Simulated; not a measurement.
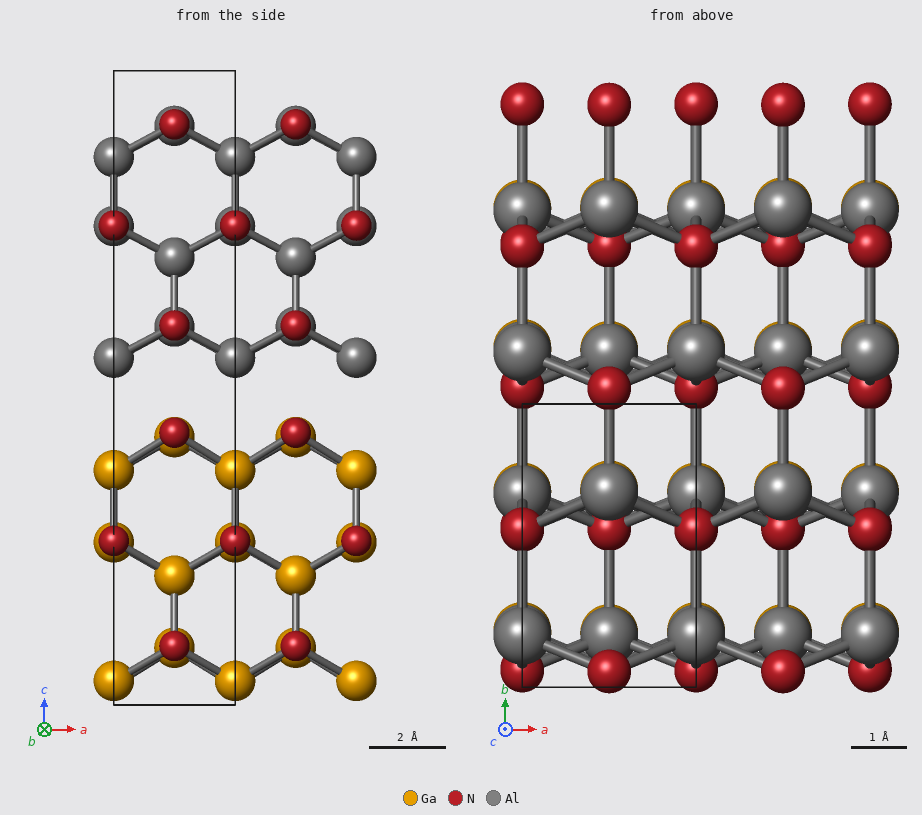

A ball-and-stick picture of a periodic stack of two materials, seen from the side and from above; the box is the simulation cell in a reduced setting, and 2×2 cells are drawn in the plane (a layer on the cell's face shows at both ends).

### Which materials form the stack, and in what orientation?

GaN (1 0 0) (P6_3mc, 12 atoms) and AlN (1 0 0) (P6_3mc, 12 atoms).

### Give the in-plane cell and the period of the stack.

The in-plane vectors are 3.22 and 5.24 Å long, those of GaN, to which AlN is strained; the stack repeats after 16.8 Å.

The atoms and the stacking vector were relaxed with DFT PBE, scalar-relativistic, plane waves, PAW, the in-plane cell held. The two parents, named as they started, are listed structures, not always the stable forms, and thin layers can change their stacking on relaxation.

Time and hardware: the PBE cell relaxation behind this (24 atoms in its input) needed 12 min of wall time on 4 threads of Arm Neoverse V1, with a peak memory of 1.3 GiB. The host was shared, so the time is rough. The program was a development build.
